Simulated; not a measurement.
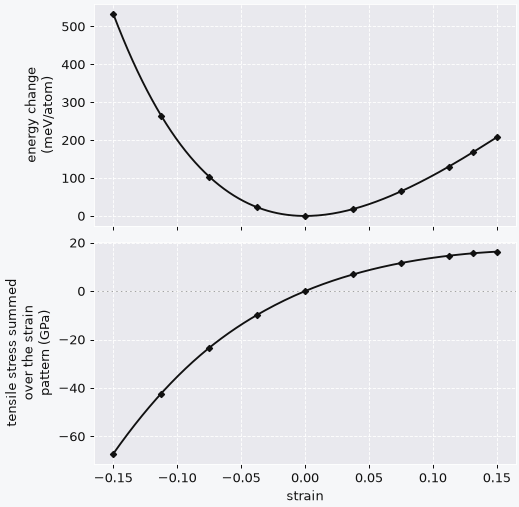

The plot gives the computed energy change and tensile stress summed over the strain pattern against strain for SiGe, space group P6_3mc (No. 186).

The given structure:
```
CELL_PARAMETERS angstrom
3.90060 0.00000 0.00000
-1.95030 3.37802 0.00000
0.00000 0.00000 6.44339
ATOMIC_POSITIONS crystal
Si 0.66667 0.33333 0.87455
Si 0.33333 0.66667 0.37455
Ge 0.66667 0.33333 0.50045
Ge 0.33333 0.66667 0.00045
```

How it was computed, with an electronic-structure code: homogeneous strain of a crystal along one Voigt pattern with engineering shear, fractional coordinates fixed, by plane-wave density functional theory with PAW datasets, free energies less that of the undisturbed cell; scalar-relativistic. Level: PBEsol, no spin polarisation.

wave cutoff 420 eV; k mesh 12×12×6; occupations Gaussian; smearing width 0.03 eV; k shift (0, 0, 0) (mesh steps); start relaxed; strain pattern (0, 0, 1, 0, 0, 0) (xx yy zz yz xz xy with engineering shear).

> Is the starting structure at a minimum along this coordinate?

Yes: the energy rises on both sides of the starting structure, which is therefore a minimum along this path.

> Read off the course of the tensile stress summed over the strain pattern.

It rises from −67.2 GPa at strain −0.1500 to 16.3 GPa at 0.1500, and changes sign near 0.000.

> Which elastic constant follows from the slope of the stress, and how large is it?

The slope of stress against strain at the start, which at zero pressure is the clamped-ion constant C33, is 219 GPa.

Limits of the calculation: gap closes along the scan on a mesh chosen for the insulator; narrow smearing for a metal.

Run times: 10 of the runs behind this (PBEsol single point; inputs of 4 atoms) took 8.5 to 12 s of wall time each (median 11 s), on 1 to 2 threads of Intel Xeon Platinum 8259CL (Skylake/Cascade Lake) or Intel Xeon at 2.7 GHz. Launch command of the longest: `dft run input.yaml --threads 1 --pin off --max-ram 2560MiB --backend cpu --events-out ev --progress --plain --runs-dir out`. The hosts were shared, and the program was a development build.
